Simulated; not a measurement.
```
Bi Te
1.0
    -2.36051    1.39875    3.27187
     0.06220   -2.79750    3.31729
     2.48491    1.39875    3.36272
Bi Te
1 1
Direct
  0.50000 0.50000 0.50000
  0.00000 0.00000 0.00000
```

Space group P-1; a structure from a database of computed crystals, not necessarily the ambient phase; changed on purpose from its base cell (strain +0.0375 x Voigt [0, 0, 0, 0, 1, 0], atoms carried along); computed without spin polarisation.

The calculation used DFT PBE, scalar-relativistic, plane waves, PAW.

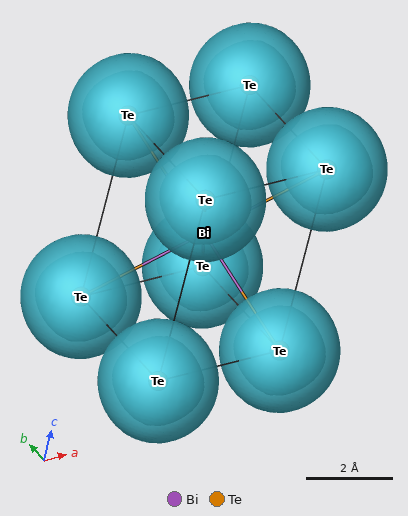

BiTe. Isosurface of the electron localisation function at 0.55 (cyan), seen at an oblique angle. Only the valence region is drawn (cores and ρ < 0.01 e/Å³ removed). Sticks mark near contacts.

**Describe the localisation domains.**

At this value the surface marks out one region wrapped around Te (its valence shell), counted in one cell of 2 atoms. Any copies at cell faces, edges or corners count once. Profiles from the grid: Bi–Te (3.21 Å): the ELF peaks at about 0.60 in the valence shell of Te, 1.2 Å from its nucleus, and drops to about 0.35 between the two atoms. Bi–Te (3.25 Å): the ELF peaks at about 0.60 in the valence shell of Te, 1.3 Å from its nucleus, and drops to about 0.35 between the two atoms.

The PBE single point behind this (2 atoms in its input) took 75 s of wall time on one thread of Intel Xeon at 2.7 GHz, with a peak memory of 1 GiB. Command: `dft run input.yaml --threads 1 --pin off --max-ram 2560MiB --backend cpu --events-out ev --progress --plain --runs-dir out`. The host was shared, and the program was a development build.
